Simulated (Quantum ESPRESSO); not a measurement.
System: Pt₃Al, space group Pm-3m (No. 221), 4 atoms in the cell.

```xyz
4
Lattice="3.8899 0.0000 0.0000 0.0000 3.8899 0.0000 0.0000 0.0000 3.8899" Properties=species:S:1:pos:R:3 pbc="T T T"
Pt    1.9450    0.0000    1.9450
Pt    1.9450    1.9450    0.0000
Pt    0.0000    1.9450    1.9450
Al    0.0000    0.0000    0.0000
```

Quantum ESPRESSO 7.5; LDA, PseudoDojo 0.4.1 SR LDA standard, no spin polarisation, no spin-orbit coupling, 7×7×7 k mesh, 1034 eV cutoff, Fermi-Dirac smearing of 0.05 eV.

What will the band structure look like? The path is Γ–X–M–Γ–R–X|M–R.

A metal: 5 bands cross the Fermi level along this path. Bands cross the Fermi level on every line of the path. At R the nearest levels lie 0.42 eV below and 0.14 eV above the Fermi level.

Spin-orbit coupling is left out, which matters for Pt. The cell is at −9 GPa in this functional. The cell comes from a database of computed structures, and whether it is the stable form of this composition wasn't checked. Bands are joined in order of energy, so crossings between the computed points show as kinks or gaps.

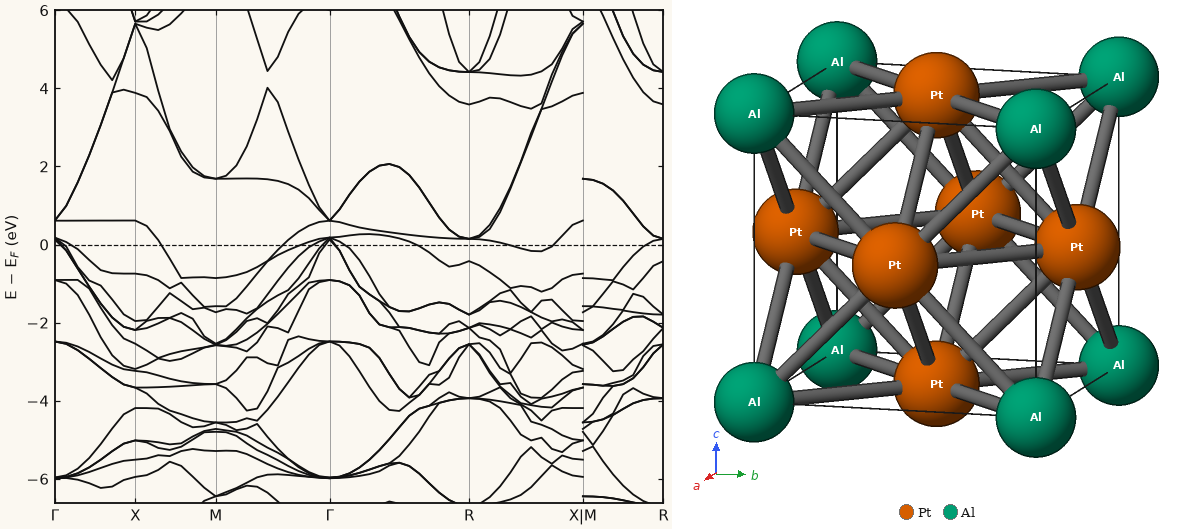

Band structure, beside the structure. Energies are counted from the Fermi level.

Timing: the LDA band structure behind this (4 atoms in its input) needed 3.6 min on one thread of Arm Neoverse V2. The host was shared with other jobs, which can slow a run.
